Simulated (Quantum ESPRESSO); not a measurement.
# Pr: 7 runs along one coordinate

System: Pr (Im-3m, 1 atom in the cell).
Method: Kohn-Sham DFT of a periodic cell, rev-vdW-DF2, SSSP 1.3 efficiency PBE, spin-polarised (Quantum ESPRESSO 7.5).

The 7 runs differ only in the geometry, by an even scaling of the cell at fixed fractional positions. The structure derives from a Materials Project entry.

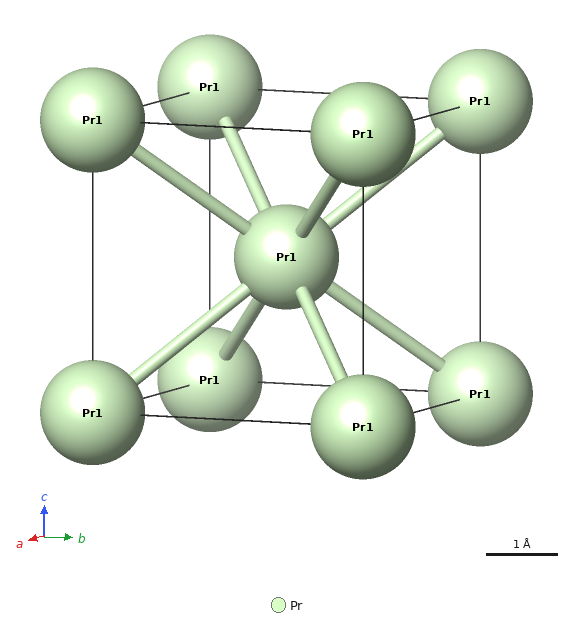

Figure 1. The structure of run 4 (ball-and-stick view of the cell 2 times as large as that of the calculation, set on its symmetry axes, seen slightly off an axis; atoms are numbered from 1 in the order of the input).

### Input of run 4
```
&CONTROL
  calculation = 'scf'
  prefix = 'pwscf'
  outdir = './tmp'
  pseudo_dir = './pseudo'
  tprnfor = .true.
  tstress = .true.
  disk_io = 'nowf'
/
&SYSTEM
  ibrav = 0
  nat = 1
  ntyp = 1
  ecutwfc = 55
  ecutrho = 440
  nbnd = 15
  input_dft = 'vdw-df2-b86r'
  occupations = 'smearing'
  smearing = 'fd'
  degauss = 0.00367493
  nspin = 2
  starting_magnetization(1) = 0.1538
/
&ELECTRONS
  conv_thr = 2d-10
  electron_maxstep = 120
  mixing_beta = 0.3
/
ATOMIC_SPECIES
Pr   140.9077 Pr.paw.z_13.atompaw.wentzcovitch.v1.2.upf
CELL_PARAMETERS angstrom
  -2.0973721543    2.0973721543    2.0973721543
   2.0973721543   -2.0973721543    2.0973721543
   2.0973721543    2.0973721543   -2.0973721543
ATOMIC_POSITIONS crystal
Pr     0.0000000000    0.0000000000    0.0000000000
K_POINTS automatic
9 9 9 0 0 0
```

Command:
```bash
OMP_NUM_THREADS=1 pw.x -in pw.in > pw.out
```

Run 3 differs from it as follows:
```diff
-  -2.0973721543    2.0973721543    2.0973721543
-   2.0973721543   -2.0973721543    2.0973721543
-   2.0973721543    2.0973721543   -2.0973721543
+  -2.0832954070    2.0832954070    2.0832954070
+   2.0832954070   -2.0832954070    2.0832954070
+   2.0832954070    2.0832954070   -2.0832954070
```

### Results, with one run withheld

```tsv
run	volume per atom (Å³)	free energy per atom, from the lowest run given (meV)	pressure (GPa)
1	34.691	0.00	−4.37
2	35.429	20.68	−4.62
3	36.167	?	?
4	36.905	65.12	−5.03
5	37.643	88.67	−5.21
6	38.381	113.01	−5.37
7	39.119	138.05	−5.51
```

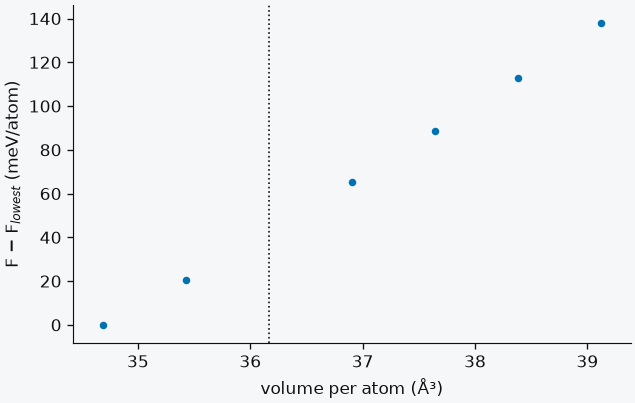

Figure 2. Free energy per atom of the runs given; the dotted line marks run 3.

Fit the runs given and predict run 3.

A cubic polynomial in V^(−2/3) (the Birch–Murnaghan form), fitted to the 6 runs given, misses them by under 0.01 meV per atom. With x = V^(−2/3) − 0.09010 Å⁻², it reads F = 67.327 − 19370 x + 5.6611e+05 x² − 3.2936e+06 x³ (meV per atom). At run 3 it gives 42.42 meV per atom, and the run itself gives 42.42. The slope of the fit gives a pressure −dF/dV of −4.83 GPa there, and the run prints −4.82 GPa. The fit has no minimum inside this range.

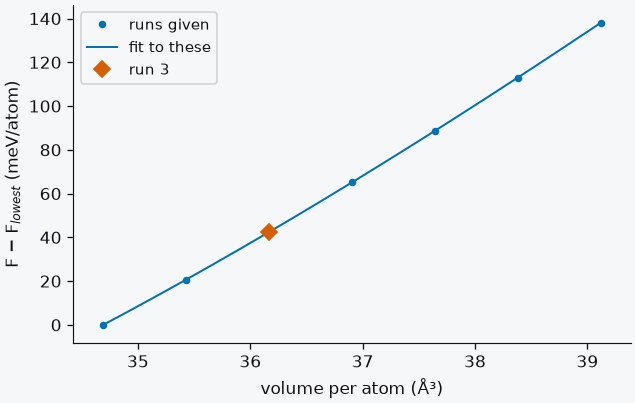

Figure 3. The fit and the withheld run.

### Some lines of the output (run 3)
```
[...]
     total energy              =    -505.55939670 Ry
     total energy              =    -505.55896789 Ry
     total energy              =    -505.55897896 Ry
     total energy              =    -505.55915684 Ry
     total energy              =    -505.55916686 Ry
     total energy              =    -505.55917009 Ry
     total energy              =    -505.55917263 Ry
     total energy              =    -505.55917274 Ry
     total energy              =    -505.55917271 Ry
     the Fermi energy is    10.9821 ev
!    total energy              =    -505.55917276 Ry
     The total energy is F=E-TS. E is the sum of the following terms:
     Computing stress (Cartesian axis) and pressure
          total   stress  (Ry/bohr**3)                   (kbar)     P=      -48.24
```

Notes: Also noted for this run: potentials made for another functional. Points of doubt noted for this run: potentials made for another functional.

Run times: 7 timed runs behind this (rev-vdW-DF2 single point) took 2.5 to 3.3 min of wall time each (median 2.9 min), on one thread of Arm Neoverse V1. The hosts were shared with other jobs.
